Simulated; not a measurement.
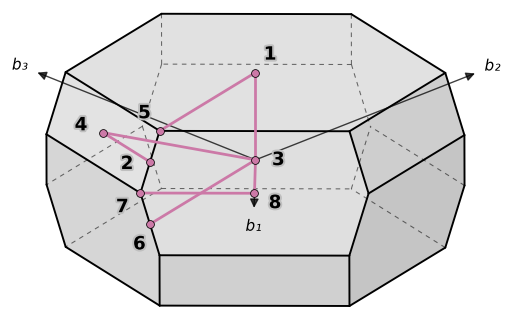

Crystal: MgZnO2, the input geometry of an electronic-structure calculation (not necessarily at equilibrium). The first Brillouin zone of a rhombohedral lattice (hR; extended symbol hR1) is drawn with its special points numbered. All values are computed from the atomic coordinates in the standard setting (tolerance 0.002 Å).

a = 3.044 Å, b = 3.044 Å, c = 14.839 Å, α = 90.00°, β = 90.00°, γ = 120.00°.

Labels and path follow the convention of Hinuma et al. (2017), as computed by seekpath; the arrows show the directions of the reciprocal primitive vectors b₁, b₂, b₃, in which coordinates are given.

> Give the label and coordinates of each numbered point.

```json
{"no.": "1", "label": "T", "coordinates": "(1/2, 1/2, 1/2)"}
{"no.": "2", "label": "S₂", "coordinates": "(0.656, 0, 0.344)"}
{"no.": "3", "label": "Γ", "coordinates": "(0, 0, 0)"}
{"no.": "4", "label": "F", "coordinates": "(1/2, 0, 1/2)"}
{"no.": "5", "label": "H₂", "coordinates": "(0.812, 0.188, 1/2)"}
{"no.": "6", "label": "S₀", "coordinates": "(0.344, −0.344, 0)"}
{"no.": "7", "label": "H₀", "coordinates": "(1/2, −0.188, 0.188)"}
{"no.": "8", "label": "L", "coordinates": "(1/2, 0, 0)"}
```

The PBE single point behind this (16 atoms in its input) needed 2.4 s on 4 threads (processor not recorded). The command was `dft run input.yaml --threads 4 --pin off --max-ram 5120MiB --backend cpu --events-out ev --progress --plain --runs-dir out`. The program was a development build.
